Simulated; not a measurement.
# Nb2Sn2O7: a changed input and its effect

System: Nb2Sn2O7 (22 atoms in the cell).
Method of run 1: DFT PBE, scalar-relativistic, plane waves, PAW, no spin polarisation.

The structure derives from a Materials Project entry. Text and figures count atoms from 1; the logs count them from 0 in places.

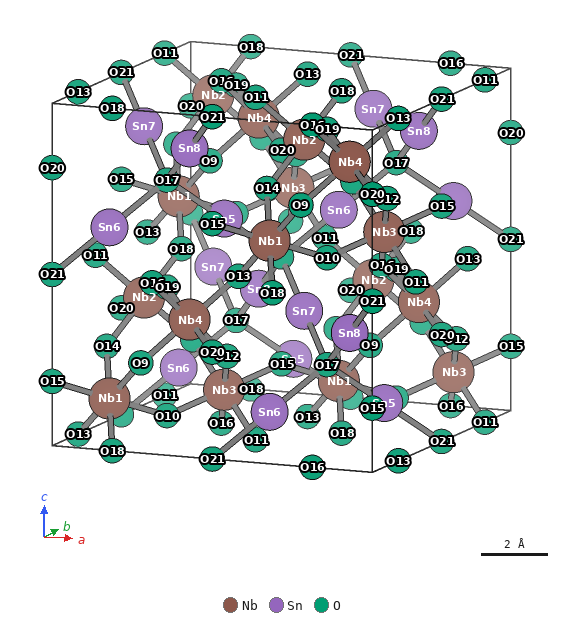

Figure 1. The structure (ball-and-stick view of the cell 4 times as large as that of the calculation, set on its symmetry axes, seen slightly off an axis; atoms are numbered from 1 in the order of the input).

The input, run 1:
```yaml
crystal:
  lattice:
    - [0.0, 5.3511035073, 5.3511035073]
    - [5.3511035073, 0.0, 5.3511035073]
    - [5.3511035073, 5.3511035073, 0.0]
  atoms:
    - { symbol: Nb, position: [0.125, 0.125, 0.125] }
    - { symbol: Nb, position: [0.625, 0.125, 0.125] }
    - { symbol: Nb, position: [0.125, 0.125, 0.625] }
    - { symbol: Nb, position: [0.125, 0.625, 0.125] }
    - { symbol: Sn, position: [0.625, 0.625, 0.125] }
    - { symbol: Sn, position: [0.625, 0.625, 0.625] }
    - { symbol: Sn, position: [0.125, 0.625, 0.625] }
    - { symbol: Sn, position: [0.625, 0.125, 0.625] }
    - { symbol: O, position: [0.0622741209, 0.4377258791, 0.0622741209] }
    - { symbol: O, position: [0.0622741209, 0.0622741209, 0.4377258791] }
    - { symbol: O, position: [0.8122741209, 0.1877258791, 0.8122741209] }
    - { symbol: O, position: [0.0622741209, 0.4377258791, 0.4377258791] }
    - { symbol: O, position: [0.1877258791, 0.8122741209, 0.1877258791] }
    - { symbol: O, position: [0.4377258791, 0.0622741209, 0.0622741209] }
    - { symbol: O, position: [0.1877258791, 0.1877258791, 0.8122741209] }
    - { symbol: O, position: [0.1877258791, 0.8122741209, 0.8122741209] }
    - { symbol: O, position: [0.75, 0.75, 0.75] }
    - { symbol: O, position: [0.8122741209, 0.1877258791, 0.1877258791] }
    - { symbol: O, position: [0.4377258791, 0.4377258791, 0.0622741209] }
    - { symbol: O, position: [0.8122741209, 0.8122741209, 0.1877258791] }
    - { symbol: O, position: [0.5, 0.5, 0.5] }
    - { symbol: O, position: [0.4377258791, 0.0622741209, 0.4377258791] }
basis:
  ecutwfc: 420
kpoints:
  mp_grid: { grid: [6, 6, 6] }
  band_path:
    path:
      - [[0.0, 0.0, 0.0], [0.5, 0.0, 0.5], [0.625, 0.25, 0.625]]
      - [[0.375, 0.375, 0.75], [0.0, 0.0, 0.0], [0.5, 0.5, 0.5], [0.5, 0.25, 0.75], [0.5, 0.0, 0.5]]
    npoints: 10
hamiltonian:
  xc: pbe
scf:
  occupations: { method: gaussian, width: 0.02 }
  n_extra_bands: 55
output:
  forces: true
  stress: true
  eigenvalues: true
  populations: true
  dos: { projected: true, de: 0.02, nscf_kmesh: { grid: [9, 9, 9] } }
  bader: false
  write_density: true
  write_potential: true
  elf: true
  volumetric_format: npy
```

Command:
```bash
dft run input.yaml --threads 8 --pin off --max-ram 22528MiB --backend cpu --events-out ev --progress --plain --runs-dir out
```

Hardware: 8 threads of Intel Xeon @ 2.50GHz (Skylake/Cascade Lake), 32 GiB of memory available, shared host.

Output, shortened to warnings, some set-up lines, iterations and results (run 1):
```
Basis set: ecut = 420 eV, 5961 PW (Γ), exchange–correlation on 108×108×108 points (8 copies of the dense FFT grid, shifted against one another)
Symmetry: 48 space group operations
k-points: 16 of 216
Initial density: superposition of atomic densities (neutral atoms: chi_scale 0, normalization atom), corrected by the library's trained network
[...]
SCF iter   1: F=—  HF=-50261.383188 eV  |F-HF|=—  |Δ(HF+E_count)|=         —  Δρ=5.29e-3  dr2=1.69e-1  ethr=1.77e-3  ⟨swp⟩=6.0  Hψ=10262  notcnv=0  defer=217
SCF iter   2: F=—  HF=-50261.353760 eV  |F-HF|=—  |Δ(HF+E_count)|=   2.94e-2  Δρ=3.92e-3  dr2=3.36e-2  ethr=8.80e-5  ⟨swp⟩=2.0  Hψ=3661  notcnv=0  defer=771
SCF iter   3: F=—  HF=-50261.348251 eV  |F-HF|=—  |Δ(HF+E_count)|=   5.51e-3  Δρ=1.29e-3  dr2=9.03e-3  ethr=1.75e-5  ⟨swp⟩=2.0  Hψ=2475  notcnv=0  defer=771
SCF iter   4: F=—  HF=-50261.346976 eV  |F-HF|=—  |Δ(HF+E_count)|=   1.28e-3  Δρ=6.38e-4  dr2=1.97e-3  ethr=4.70e-6  ⟨swp⟩=2.0  Hψ=2030  notcnv=0  defer=771
SCF iter   5: F=—  HF=-50261.346751 eV  |F-HF|=—  |Δ(HF+E_count)|=   2.24e-4  Δρ=3.39e-4  dr2=4.06e-4  ethr=1.03e-6  ⟨swp⟩=2.0  Hψ=2389  notcnv=0  defer=771
SCF iter   6: F=—  HF=-50261.346699 eV  |F-HF|=—  |Δ(HF+E_count)|=   5.25e-5  Δρ=8.98e-5  dr2=1.82e-5  ethr=2.11e-7  ⟨swp⟩=2.0  Hψ=2381  notcnv=0  defer=771
SCF iter   7: F=—  HF=-50261.346557 eV  |F-HF|=—  |Δ(HF+E_count)|=   1.42e-4  Δρ=1.81e-5  dr2=9.04e-7  ethr=9.46e-9  ⟨swp⟩=2.0  Hψ=2533  notcnv=0  defer=771
SCF iter   8: F=-50261.346559 eV  HF=-50261.346558 eV  |F-HF|=1.03e-7  |Δ(HF+E_count)|=   1.41e-6  Δρ=4.65e-6  dr2=5.20e-8  ethr=5.21e-11  ⟨swp⟩=15.3  Hψ=20245  notcnv=0
SCF 1 converged in 8 iterations: F = -50261.346559 eV  dr2 = 5.20e-8
NSCF: frozen V_eff on 62 k-points
NSCF: frozen V_eff on 35 k-points
SCF converged after 8 iterations
Free energy (F): -50261.346559 eV
Harris-Foulkes:  -50261.346558 eV  (|F-HF|=1.03e-7)
Internal energy: -50261.346559 eV  (E = F + TS)
E sigma→0 (E₀):  -50261.346559 eV
Fermi energy:    10.538885 eV
--- Per-component energies (eV) ---
  E_band       = -1034.897023
  E_kinetic    = 4753.042166
  E_local      = -11900.623211  (includes V_loc(G=0)·N_el)
  E_nonlocal   = 994.110916
  E_hartree    = 4989.129686
  E_xc         = -3269.163803
  E_vxc        = -2555.586847  (∫ρ·V_xc dr)
  E_paw        = -31020.644393  (= ΣΔE_a)
  E_vpaw       = -2304.143714  (= ΣTr[D̂ρ^β])
  E_aug_tail   = 0.033962  (compensation charges beyond the density's cutoff)
  E_ewald      = -14807.231881
  E_smearing   = -0.000000  (= −TS)
  E_closure    = 0.000000  (closes the sum)
  Σ components = -50261.346559   (vs F -50261.346559, Δ=0.00e0)
--- Forces (eV/Å), atoms counted from 1 ---
  atom   1  Nb     0.00000000    -0.00000000    -0.00000000
  atom   2  Nb     0.00000000    -0.00000000     0.00000000
  atom   3  Nb     0.00000000    -0.00000000    -0.00000000
  atom   4  Nb     0.00000000    -0.00000000    -0.00000000
  atom   5  Sn     0.00000000    -0.00000000    -0.00000000
  atom   6  Sn     0.00000000     0.00000000     0.00000000
  atom   7  Sn     0.00000000    -0.00000000    -0.00000000
  atom   8  Sn     0.00000000    -0.00000000     0.00000000
  atom   9  O      0.00000000     0.00000916    -0.00000000
  atom  10  O      0.00000000    -0.00000000     0.00000916
  atom  11  O      0.00000000     0.00000916     0.00000000
  atom  12  O     -0.00000916     0.00000000    -0.00000000
  atom  13  O     -0.00000000    -0.00000916     0.00000000
  atom  14  O      0.00000916    -0.00000000     0.00000000
  atom  15  O      0.00000000     0.00000000    -0.00000916
  atom  16  O      0.00000916     0.00000000     0.00000000
  atom  17  O     -0.00000000    -0.00000000     0.00000000
  atom  18  O     -0.00000916     0.00000000    -0.00000000
  atom  19  O     -0.00000000     0.00000000    -0.00000916
  atom  20  O      0.00000000     0.00000000     0.00000916
  atom  21  O     -0.00000000    -0.00000000     0.00000000
  atom  22  O      0.00000000    -0.00000916    -0.00000000
  max |Σ_I F_I| component: 2.34e-17 eV/Å
--- Stress (GPa, compression-positive) ---
       -0.003322      -0.000000       0.000000
       -0.000000      -0.003322       0.000000
        0.000000      -0.000000      -0.003322
  P = ⅓ Tr σ = -0.0033 GPa (-0.033 kbar)
--- Löwdin populations: 22 sites ---
  site symbol       q [e]
     0     Nb     11.4648
     1     Nb     11.4648
     2     Nb     11.4648
     3     Nb     11.4648
     4     Sn     13.0125
[...]
```

The input of run 2 differs as follows (lines with − go, lines with + come):
```diff
-  ecutwfc: 420
+  ecutwfc: 500
-  xc: pbe
+  xc: r2scan
```

Predict how the results change.

The total energies belong to different methods, so their difference says nothing on which is more stable or more accurate. The gap on the mesh goes from 0.98 to 1.07 eV. The pressure goes from 0.00 to −3.78 GPa. The largest force goes from 0.000 to 0.074 eV/Å. The functional changes from PBE to r2SCAN. The SCF takes 9 iterations against 8. The plane waves at Γ go from 5961 to 7799.

Output, shortened to warnings, some set-up lines, iterations and results (run 2):
```
Basis set: ecut = 500 eV, 7799 PW (Γ), exchange–correlation on 240×240×240 points (64 copies of the dense FFT grid, shifted against one another)
Symmetry: 48 space group operations
k-points: 16 of 216
Initial density: superposition of atomic densities (neutral atoms: chi_scale 0, normalization atom), corrected by the library's trained network
[...]
SCF iter   1: F=—  HF=-50381.847037 eV  |F-HF|=—  |Δ(HF+E_count)|=         —  Δρ=1.68e-2  dr2=1.52e0  dr2_τ=1.10e0  ethr=1.77e-3  ⟨swp⟩=6.0  Hψ=10106  notcnv=0  defer=211
SCF iter   2: F=—  HF=-50381.799033 eV  |F-HF|=—  |Δ(HF+E_count)|=   4.80e-2  Δρ=1.00e-2  dr2=1.76e-1  dr2_τ=1.10e-1  ethr=7.91e-4  ⟨swp⟩=2.9  Hψ=4292  notcnv=0  defer=773
SCF iter   3: F=—  HF=-50381.773292 eV  |F-HF|=—  |Δ(HF+E_count)|=   2.57e-2  Δρ=3.22e-3  dr2=2.56e-2  dr2_τ=1.73e-3  ethr=9.17e-5  ⟨swp⟩=2.0  Hψ=2710  notcnv=0  defer=773
SCF iter   4: F=—  HF=-50381.769682 eV  |F-HF|=—  |Δ(HF+E_count)|=   3.61e-3  Δρ=1.22e-3  dr2=2.47e-3  dr2_τ=4.08e-4  ethr=1.33e-5  ⟨swp⟩=2.0  Hψ=2486  notcnv=0  defer=773
SCF iter   5: F=—  HF=-50381.769878 eV  |F-HF|=—  |Δ(HF+E_count)|=   1.96e-4  Δρ=4.74e-4  dr2=6.84e-4  dr2_τ=9.83e-5  ethr=1.29e-6  ⟨swp⟩=2.0  Hψ=2411  notcnv=0  defer=773
SCF iter   6: F=—  HF=-50381.769789 eV  |F-HF|=—  |Δ(HF+E_count)|=   8.90e-5  Δρ=1.20e-4  dr2=3.48e-5  dr2_τ=4.00e-6  ethr=3.56e-7  ⟨swp⟩=2.0  Hψ=2411  notcnv=0  defer=773
SCF iter   7: F=—  HF=-50381.770290 eV  |F-HF|=—  |Δ(HF+E_count)|=   5.02e-4  Δρ=3.12e-5  dr2=3.16e-6  dr2_τ=1.65e-7  ethr=1.81e-8  ⟨swp⟩=2.0  Hψ=2949  notcnv=0  defer=773
SCF iter   8: F=—  HF=-50381.770291 eV  |F-HF|=—  |Δ(HF+E_count)|=   5.26e-7  Δρ=6.18e-6  dr2=1.66e-7  dr2_τ=7.72e-9  ethr=1.65e-9  ⟨swp⟩=2.0  Hψ=2458  notcnv=0  defer=773
SCF iter   9: F=-50381.770291 eV  HF=-50381.770291 eV  |F-HF|=4.45e-9  |Δ(HF+E_count)|=   1.83e-8  Δρ=1.57e-6  dr2=7.68e-9  dr2_τ=6.13e-10  ethr=5.21e-11  ⟨swp⟩=16.4  …
SCF 1 converged in 9 iterations: F = -50381.770291 eV  dr2 = 7.68e-9
NSCF: frozen V_eff on 62 k-points
NSCF: frozen V_eff on 35 k-points
SCF converged after 9 iterations
Free energy (F): -50381.770291 eV
Harris-Foulkes:  -50381.770291 eV  (|F-HF|=4.45e-9)
Internal energy: -50381.770291 eV  (E = F + TS)
E sigma→0 (E₀):  -50381.770291 eV
Fermi energy:    10.490450 eV
--- Per-component energies (eV) ---
  E_band       = -1191.023166
  E_kinetic    = 4760.140451
  E_local      = -11893.782335  (includes V_loc(G=0)·N_el)
  E_nonlocal   = 979.637637
  E_hartree    = 4989.701706
  E_xc         = -3210.722788
  E_vxc        = -2846.382397  (∫ρ·V_xc dr)
  E_paw        = -31201.252080  (= ΣΔE_a)
  E_vpaw       = -2349.649169  (= ΣTr[D̂ρ^β])
  E_aug_tail   = 0.014615  (compensation charges beyond the density's cutoff)
  E_vtau       = 179.595325  (kinetic-family band-sum trace: ∫τ·v_τ [+ j·A + Jᵃ·Aᵃ] dr)
  E_ewald      = -14807.231881
  E_core_change = 1.724384  (= ΣΔE_core)
  E_smearing   = -0.000000  (= −TS)
  E_closure    = 0.000000  (closes the sum)
  Σ components = -50381.770291   (vs F -50381.770291, Δ=0.00e0)
--- Forces (eV/Å), atoms counted from 1 ---
  atom   1  Nb     0.00000000    -0.00000000     0.00000000
  atom   2  Nb     0.00000000    -0.00000000    -0.00000000
  atom   3  Nb     0.00000000    -0.00000000    -0.00000000
  atom   4  Nb     0.00000000     0.00000000    -0.00000000
  atom   5  Sn     0.00000000    -0.00000000    -0.00000000
  atom   6  Sn     0.00000000    -0.00000000     0.00000000
  atom   7  Sn     0.00000000     0.00000000     0.00000000
  atom   8  Sn     0.00000000    -0.00000000    -0.00000000
  atom   9  O      0.00000000     0.07379422    -0.00000000
  atom  10  O     -0.00000000     0.00000000     0.07379422
  atom  11  O      0.00000000     0.07379422     0.00000000
  atom  12  O     -0.07379422     0.00000000     0.00000000
  atom  13  O     -0.00000000    -0.07379422     0.00000000
  atom  14  O      0.07379422     0.00000000     0.00000000
  atom  15  O     -0.00000000    -0.00000000    -0.07379422
  atom  16  O      0.07379422    -0.00000000    -0.00000000
  atom  17  O      0.00000000    -0.00000000    -0.00000000
  atom  18  O     -0.07379422     0.00000000    -0.00000000
  atom  19  O      0.00000000    -0.00000000    -0.07379422
  atom  20  O     -0.00000000    -0.00000000     0.07379422
  atom  21  O     -0.00000000     0.00000000     0.00000000
  atom  22  O     -0.00000000    -0.07379422    -0.00000000
  max |Σ_I F_I| component: 7.11e-17 eV/Å
--- Stress (GPa, compression-positive) ---
       -3.777221       0.000000      -0.000000
       -0.000000      -3.777221      -0.000000
       -0.000000       0.000000      -3.777221
  P = ⅓ Tr σ = -3.7772 GPa (-37.772 kbar)
--- Löwdin populations: 22 sites ---
  site symbol       q [e]
[...]
```

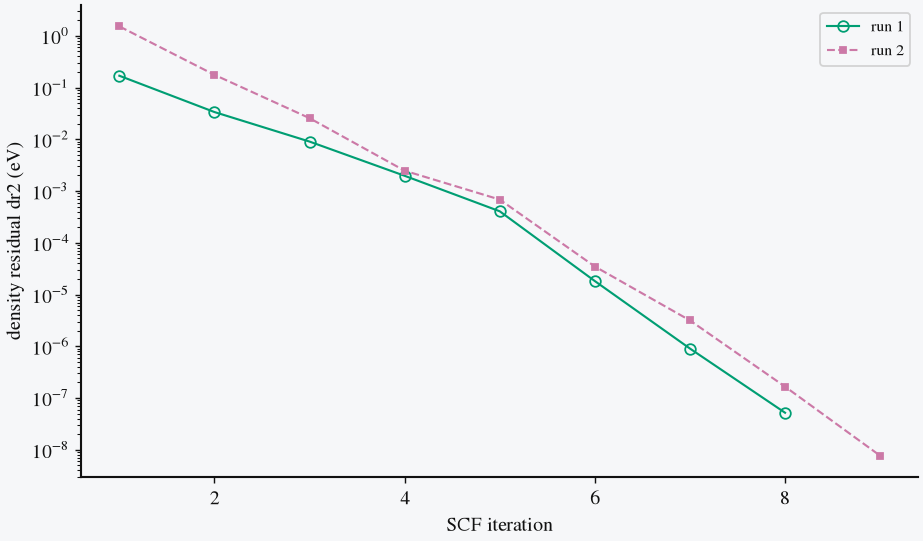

Figure 2. Convergence of the two runs: density residual dr2 against the SCF iteration. Run 1 takes 8 iterations in all, and run 2 takes 9.

The two runs side by side:

```csv
quantity,run 1,run 2
outcome,converged,converged
free energy per atom (eV),−2284.6067,−2290.0805
gap on the mesh (eV),0.98,1.07
pressure (GPa),0.00,−3.78
largest force (eV/Å),0.000,0.074
SCF iterations,8,9
irreducible k-points,16,16
plane waves at Γ,5961,7799
wall time (shared host),44 s,61 s
```
